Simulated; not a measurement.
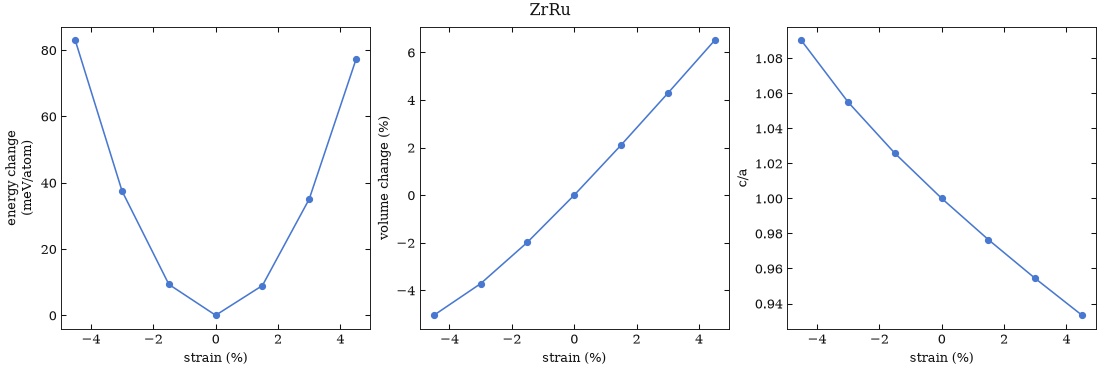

Figure. Energy change, volume change and c/a against strain for ZrRu, space group Pm-3m (No. 221).

The energy rises on both sides of the starting structure, which is therefore the lowest of these points. The energy change is 82.89 meV/atom at strain −4.5 % and 77.16 meV/atom at 4.5 %; the lowest computed point is at strain 0.0 % (0.00 meV/atom), in a single well. The volume change rises from −5.05 % at strain −4.5 % to 6.50 % at 4.5 %. The c/a falls from 1.0901 at strain −4.5 % to 0.9333 at 4.5 %. The solid is metallic at every point.

Calculation: energy, stress and cell of a relaxed crystal along a series of strains, atoms and what the cell freedom names relaxed within the symmetry; plane waves with PAW datasets, Γ-centred k mesh; energies extrapolated to zero smearing. Level: PBE, no spin polarisation.

```tsv
setting	value
wave cutoff	420 eV
k mesh	14×14×14
occupations	Gaussian
smearing width	0.1 eV
strain kind	biaxial in the ab plane
cell freedom	length and tilt of c free
```

Cell as given: a = 3.270 Å, b = 3.270 Å, c = 3.270 Å, α = 90.00°, β = 90.00°, γ = 90.00°; 2 atoms.

Wall time of the runs with 2 atoms in the input: PBE single point, 6.4 s; PBE cell relaxation (6 runs), 26 to 59 s each. They ran on one thread (processor not recorded). The times give a sense of scale, and aren't a controlled comparison. The program was a development build.
